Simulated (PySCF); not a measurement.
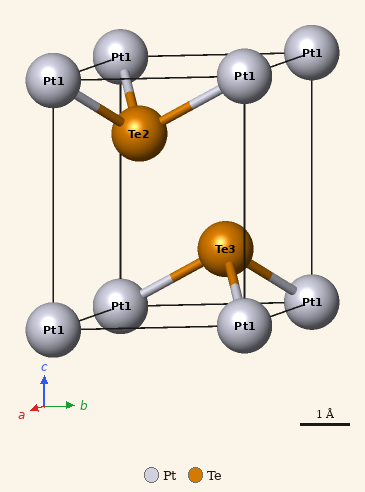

**Figure 1.** The structure (ball-and-stick view of the cell of the calculation, seen slightly off an axis; atoms are numbered from 1 in the order of the input). An atom can appear more than once, as a periodic image.

Density-of-states run, with input and output: PtTe₂ (part 1 of 2)

PtTe₂ (P-3m1, 3 atoms in the cell), computed with Kohn-Sham DFT of a periodic cell in Gaussian orbitals, PBEsol, DZVP-MOLOPT-SR/GTH-PBE, no spin polarisation (PySCF 2.14.0).

The structure derives from an entry of the Crystallography Open Database.

## The input
```python
import json
import numpy as np
from pyscf.pbc import gto, scf, dft, df

cell = gto.Cell()
cell.basis = {'Pt': 'DZVP-MOLOPT-SR-GTH-q18', 'Te': 'DZVP-MOLOPT-SR-GTH-q6'}
cell.pseudo = {'Pt': 'GTH-PBE-q18', 'Te': 'GTH-PBE-q6'}
cell.fromfile('Te2Pt.cif')
cell.ke_cutoff = 108  # hartree
cell.exp_to_discard = 0.02
cell.precision = 1e-08
cell.space_group_symmetry = True
cell.symmorphic = False
cell.max_memory = 5880  # MB
cell.verbose = 4
cell.build()

res = {}
kpts = cell.make_kpts([8, 8, 5], space_group_symmetry=True, time_reversal_symmetry=True)
cell.space_group_symmetry = False  # the mesh holds the operations; no search on the supercells of the integral code
mf = dft.KRKS(cell, kpts, xc='pbesol')
mf = mf.multigrid_numint()
mf = mf.smearing(sigma=0.00183747, method='fermi')  # hartree
mf.conv_tol = 1e-07
mf.max_cycle = 60

mf.kernel()
res.update(converged=bool(mf.converged), e_tot=mf.e_tot, nelec=cell.nelectron, nao=cell.nao, mesh=list(map(int, cell.mesh)), a=cell.lattice_vectors().tolist(), coords=cell.atom_coords().tolist(),
           mo_energy=[np.real(x).tolist() for x in mf.mo_energy], mo_occ=[np.real(x).tolist() for x in mf.mo_occ])
res.update(e_free=mf.e_free, e_zero=mf.e_zero)
res.update(kpts=kpts.kpts_scaled_ibz.tolist(), weights=kpts.weights_ibz.tolist())
res['parts'] = {k: float(np.real(v)) for k, v in mf.scf_summary.items() if np.isscalar(v)}
json.dump(res, open('results.json', 'w'))
if not mf.converged:
    raise SystemExit('SCF not converged')

print('levels (eV)')
for i, kp in enumerate(res['kpts'][:40]):
    print('k %7.4f %7.4f %7.4f  ' % tuple(kp), ' '.join('%.3f' % (x * 27.211386) for x in res['mo_energy'][i][:20]))

mf = mf.to_khf()  # unfold to the whole mesh
kpts = mf.kpts
# Mulliken populations
dm, s = np.asarray(mf.make_rdm1()), np.asarray(mf.get_ovlp())
sites = cell.aoslice_by_atom()[:, 2:]
tot = np.einsum('kij,kji->i', dm, s).real / len(kpts)
res['mulliken'] = [cell.atom_charge(i) - tot[a0:a1].sum() for i, (a0, a1) in enumerate(sites)]
print('Mulliken charges', np.round(res['mulliken'], 5))

# density of states, Gaussians of 0.15 eV
e = np.asarray(mf.mo_energy).real.reshape(1, -1) * 27.211386
ef = mf.get_fermi()
ef = np.max(ef) * 27.211386
x = np.arange(-15, 10.01, 0.1) + round(ef, 1)
dos = np.exp(-((x[:, None, None] - e) / 0.15) ** 2 / 2).sum(-1).T / (0.15 * np.sqrt(2 * np.pi) * len(kpts)) * 2
res.update(dos_e=x.tolist(), dos=dos.tolist())
for a, b in zip(x[::5], dos.T[::5]):
    print('%8.2f' % a, ' '.join('%9.4f' % y for y in b))

# density on a uniform mesh
grids = dft.gen_grid.UniformGrids(cell)
grids.mesh = [23, 23, 29]
grids.build()
ni = dft.numint.KNumInt()
rho = [ni.get_rho(cell, x, grids, kpts) for x in [dm]]
np.save('rho.npy', np.reshape(rho, (-1, *grids.mesh)))
res['done'] = True
json.dump(res, open('results.json', 'w'))
```

## File Te2Pt.cif
```
data_Te2Pt
_cell_length_a 4.01000000
_cell_length_b 4.01000000
_cell_length_c 5.20100000
_cell_angle_alpha 90.00000000
_cell_angle_beta 90.00000000
_cell_angle_gamma 120.00000000
_space_group_name_H-M_alt 'P1'
_space_group_name_Hall 'P 1'
_space_group_IT_number 1
loop_
_space_group_symop_operation_xyz
'x,y,z'
loop_
_atom_site_label
_atom_site_type_symbol
_atom_site_symmetry_multiplicity
_atom_site_Wyckoff_symbol
_atom_site_fract_x
_atom_site_fract_y
_atom_site_fract_z
_atom_site_occupancy
Pt1 Pt 1 a 0.0000000000 0.0000000000 0.0000000000 1
Te1 Te 1 a 0.6666666667 0.3333333333 0.7500000000 1
Te2 Te 1 a 0.3333333333 0.6666666667 0.2500000000 1
```

Hardware: 4 threads of Intel Xeon @ 2.50GHz (Skylake/Cascade Lake), 189 GiB of memory available, shared host.

Launch command:
```bash
OMP_NUM_THREADS=4 python -u run.py > log
```

## The program's output
```
Discarded 0 diffused primitive functions, 0 contracted functions
time reversal: False
k-points in IBZ                         weights
  0:  0.000000,  0.000000,  0.000000    1/320
  1:  0.000000,  0.000000,  0.600000    2/320
  2:  0.000000,  0.000000,  0.800000    2/320
  3:  0.500000,  0.500000, -0.000000    3/320
  4:  0.500000,  0.500000,  0.600000    6/320
  5:  0.500000,  0.500000,  0.800000    6/320
  6:  0.625000,  0.375000, -0.000000    6/320
  7:  0.625000,  0.375000,  0.200000    6/320
  8:  0.625000,  0.375000,  0.400000    6/320
  9:  0.625000,  0.375000,  0.600000    6/320
 10:  0.625000,  0.375000,  0.800000    6/320
 11:  0.750000,  0.250000, -0.000000    6/320
 12:  0.750000,  0.250000,  0.200000    6/320
 13:  0.750000,  0.250000,  0.400000    6/320
 14:  0.750000,  0.250000,  0.600000    6/320
 15:  0.750000,  0.250000,  0.800000    6/320
 16:  0.750000,  0.625000,  0.000000    6/320
 17:  0.750000,  0.625000,  0.600000    12/320
 18:  0.750000,  0.625000,  0.800000    12/320
 19:  0.750000,  0.750000, -0.000000    6/320
 20:  0.750000,  0.750000,  0.600000    12/320
 21:  0.750000,  0.750000,  0.800000    12/320
 22:  0.875000,  0.125000, -0.000000    6/320
 23:  0.875000,  0.125000,  0.200000    6/320
 24:  0.875000,  0.125000,  0.400000    6/320
 25:  0.875000,  0.125000,  0.600000    6/320
 26:  0.875000,  0.125000,  0.800000    6/320
 27:  0.875000,  0.625000, -0.000000    12/320
 28:  0.875000,  0.625000,  0.200000    12/320
 29:  0.875000,  0.625000,  0.400000    12/320
 30:  0.875000,  0.625000,  0.600000    12/320
 31:  0.875000,  0.625000,  0.800000    12/320
 32:  0.875000,  0.750000, -0.000000    12/320
 33:  0.875000,  0.750000,  0.200000    12/320
 34:  0.875000,  0.750000,  0.400000    12/320
 35:  0.875000,  0.750000,  0.600000    12/320
 36:  0.875000,  0.750000,  0.800000    12/320
 37:  0.875000,  0.875000, -0.000000    6/320
 38:  0.875000,  0.875000,  0.600000    12/320
 39:  0.875000,  0.875000,  0.800000    12/320

******** <class 'pyscf.pbc.scf.smearing.SmearingKsymAdaptedKRKS'> ********
method = SmearingKsymAdaptedKRKS
initial guess = minao
damping factor = 0
level_shift factor = 0
DIIS = <class 'pyscf.scf.diis.CDIIS'>
diis_start_cycle = 1
diis_space = 8
diis_damp = 0
SCF conv_tol = 1e-07
SCF conv_tol_grad = None
SCF max_cycles = 60
direct_scf = True
direct_scf_tol = 1e-13

******** PBC SCF flags ********
N kpts (BZ) = 320
N kpts (IBZ) = 40
Exchange divergence treatment (exxdiv) = ewald
    madelung (= occupied orbital energy shift) = 0.052774404976834235
    Total energy shift due to Ewald probe charge = -1/2 * Nelec*madelung = -0.791616074653
DF object = <pyscf.pbc.df.fft.FFTDF object>
XC functionals = pbesol
small_rho_cutoff = 0
Uniform grid, mesh = [37 37 47]
Set gradient conv threshold to 0.000316228
nelec by numeric integration = 30.000000000009383
init E= -133.870744501215
    sigma = 0.00183747  Optimized mu = 0.425758518791  entropy = 0.318411655106
nelec by numeric integration = 30.00000000003599
    Total E(T) = -136.222870828497  Free energy = -136.223455900361  E0 = -136.223163364429
cycle= 1 E= -136.222870828497  delta_E= -2.35  |g|= 4.05  |ddm|= 32.2
    sigma = 0.00183747  Optimized mu = 0.526884504791  entropy = 0.00824938248773
nelec by numeric integration = 29.999999999865054
    Total E(T) = -133.741789897229  Free energy = -133.741805055221  E0 = -133.741797476225
cycle= 2 E= -133.741789897229  delta_E= 2.48  |g|= 16.3  |ddm|=   28
    sigma = 0.00183747  Optimized mu = 0.429773951415  entropy = 0.231218200834
nelec by numeric integration = 29.999999999977113
    Total E(T) = -136.379705400307  Free energy = -136.380130256814  E0 = -136.37991782856
cycle= 3 E= -136.379705400307  delta_E= -2.64  |g|= 1.23  |ddm|= 24.7
    sigma = 0.00183747  Optimized mu = 0.434144655241  entropy = 0.2497078235
nelec by numeric integration = 29.999999999976076
    Total E(T) = -136.384332548332  Free energy = -136.384791378966  E0 = -136.384561963649
cycle= 4 E= -136.384332548332  delta_E= -0.00463  |g|= 1.03  |ddm|= 5.67
    sigma = 0.00183747  Optimized mu = 0.433135446405  entropy = 0.275833971244
nelec by numeric integration = 29.99999999997907
    Total E(T) = -136.395364324904  Free energy = -136.395871161551  E0 = -136.395617743227
cycle= 5 E= -136.395364324904  delta_E= -0.011  |g|= 0.0947  |ddm|= 2.97
    sigma = 0.00183747  Optimized mu = 0.432744412931  entropy = 0.273213395965
nelec by numeric integration = 29.999999999979426
    Total E(T) = -136.395469263079  Free energy = -136.395971284498  E0 = -136.395720273788
cycle= 6 E= -136.395469263079  delta_E= -0.000105  |g|= 0.00476  |ddm|= 0.237
    sigma = 0.00183747  Optimized mu = 0.432710561472  entropy = 0.273358879116
nelec by numeric integration = 29.999999999979416
    Total E(T) = -136.395469377625  Free energy = -136.395971666365  E0 = -136.395720521995
cycle= 7 E= -136.395469377625  delta_E= -1.15e-07  |g|= 0.000859  |ddm|= 0.0217
    sigma = 0.00183747  Optimized mu = 0.432714584524  entropy = 0.273318530022
nelec by numeric integration = 29.999999999979416
    Total E(T) = -136.39546945999  Free energy = -136.39597167459  E0 = -136.39572056729
cycle= 8 E= -136.39546945999  delta_E= -8.24e-08  |g|= 0.000106  |ddm|= 0.00305
    sigma = 0.00183747  Optimized mu = 0.432712133044  entropy = 0.273306999123
```

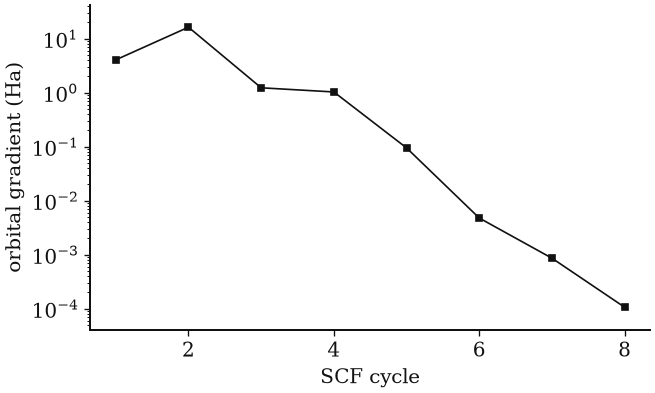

**Figure 2.** Convergence of the self-consistent field: orbital gradient against the SCF cycle. The residual comes down, with one marked jump up, by a factor of about 4, at step 2.

```
nelec by numeric integration = 29.999999999979423
    Total E(T) = -136.395469479526  Free energy = -136.395971672937  E0 = -136.395720576231
Extra cycle  E= -136.395469479526  delta_E= -1.95e-08  |g|= 0.000427  |ddm|= 0.00113
converged SCF energy = -136.395469479526
levels (eV)
k  0.0000  0.0000  0.0000   -87.222 -42.201 -42.201 -42.042 -2.695 0.926 4.682 5.512 5.512 7.672 7.672 8.993 11.053 11.053 12.861 12.861 13.137 15.214 16.299 18.063
k  0.0000  0.0000  0.6000   -87.222 -42.201 -42.201 -42.042 -2.117 -0.549 5.573 5.573 6.643 7.634 7.634 9.209 10.547 10.547 10.670 13.899 13.899 16.074 16.904 16.904
k  0.0000  0.0000  0.8000   -87.222 -42.201 -42.201 -42.042 -2.528 0.345 5.430 5.535 5.535 7.657 7.657 9.037 10.833 10.833 12.166 13.241 13.241 15.460 16.889 17.615
k  0.5000  0.5000 -0.0000   -87.223 -42.207 -42.203 -42.041 -0.635 -0.335 4.621 6.258 6.600 7.674 7.971 8.026 8.033 8.130 8.772 11.916 14.354 15.477 17.648 17.746
k  0.5000  0.5000  0.6000   -87.223 -42.207 -42.203 -42.041 -0.565 -0.181 4.126 5.778 6.035 6.997 7.949 8.071 8.326 8.795 10.631 12.484 13.214 15.562 17.297 19.194
k  0.5000  0.5000  0.8000   -87.223 -42.207 -42.203 -42.041 -0.609 -0.278 4.430 6.162 6.229 7.316 7.950 8.057 8.187 8.321 9.543 12.711 13.509 15.145 16.791 19.011
k  0.6250  0.3750 -0.0000   -87.223 -42.206 -42.202 -42.041 -1.274 0.126 5.112 6.160 6.281 6.863 7.513 8.027 8.797 8.799 9.429 12.295 14.190 15.471 18.002 18.012
k  0.6250  0.3750  0.2000   -87.223 -42.206 -42.202 -42.041 -1.090 -0.106 5.111 6.173 6.177 6.976 7.440 8.102 8.662 8.943 9.064 13.666 13.707 15.351 17.096 18.783
k  0.6250  0.3750  0.4000   -87.223 -42.206 -42.202 -42.041 -0.744 -0.416 4.748 5.645 6.052 7.289 7.536 8.200 8.453 9.331 10.328 12.639 13.330 15.940 17.386 18.932
k  0.6250  0.3750  0.6000   -87.222 -42.206 -42.202 -42.041 -0.933 -0.147 4.463 5.527 5.980 7.489 7.634 8.115 8.674 9.458 11.308 12.352 12.353 14.999 17.576 20.168
k  0.6250  0.3750  0.8000   -87.222 -42.206 -42.202 -42.041 -1.207 0.139 4.620 5.823 6.037 7.313 7.640 8.030 8.956 9.057 10.626 11.800 13.216 15.097 17.152 19.345
k  0.7500  0.2500 -0.0000   -87.223 -42.204 -42.202 -42.041 -2.011 0.534 5.379 5.881 5.946 6.816 7.448 8.163 9.343 9.724 10.662 13.112 13.746 15.682 18.178 18.594
k  0.7500  0.2500  0.2000   -87.223 -42.204 -42.202 -42.041 -1.837 0.172 5.274 5.950 6.283 7.097 7.342 8.356 9.340 9.697 9.704 13.740 13.877 16.206 17.853 18.200
k  0.7500  0.2500  0.4000   -87.222 -42.204 -42.202 -42.041 -1.439 -0.431 5.103 5.918 6.319 7.345 7.348 8.411 9.717 10.023 10.134 12.976 13.001 15.821 17.676 19.143
k  0.7500  0.2500  0.6000   -87.222 -42.204 -42.202 -42.041 -1.486 -0.343 5.020 5.835 6.138 7.259 7.442 8.280 10.306 10.390 10.982 12.223 12.312 14.794 17.780 19.940
k  0.7500  0.2500  0.8000   -87.222 -42.204 -42.202 -42.041 -1.870 0.286 4.970 5.816 6.395 6.696 7.499 8.199 9.819 10.117 11.734 11.909 12.786 15.074 17.671 19.736
k  0.7500  0.6250  0.0000   -87.222 -42.206 -42.204 -42.041 -0.446 -0.233 4.661 5.901 5.996 6.994 7.142 7.888 9.088 9.213 9.993 11.523 11.969 14.671 17.994 20.076
```
